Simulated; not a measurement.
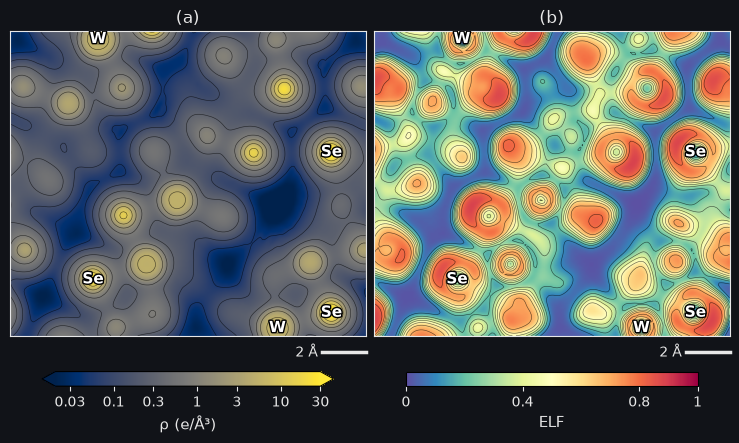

The picture shows: W₁₄Se₂₇ (cell with a defect). (a) valence charge density (pseudo); (b) electron localisation function on the (111) plane of the calculation cell.

Theory: DFT PBE+D3(BJ), scalar-relativistic, plane waves, PAW.

Q: Interpret the plot.

A:
- The section cuts through W and Se sites.
- Atoms just off the plane (W, 0.3 Å away and Se, 0.3 Å away) can leave unmarked features too.
- W–Se (2.54 Å): the density is about 0.55 e/Å³ at the midpoint; the ELF is about 0.55 at the midpoint.
- Between the atoms the lowest density in this plane is 0.009 e/Å³.
- The features right at W lie inside the PAW spheres, where the map follows smoothed inner orbitals and isn't to be read closely.

Run time: the PBE+D3(BJ) relaxation behind this (41 atoms in its input) needed 85 s of wall time on 4 threads of Intel Xeon 6975P-C (Granite Rapids), with a peak memory of 5.2 GiB. The host was shared, and the program was a development build.
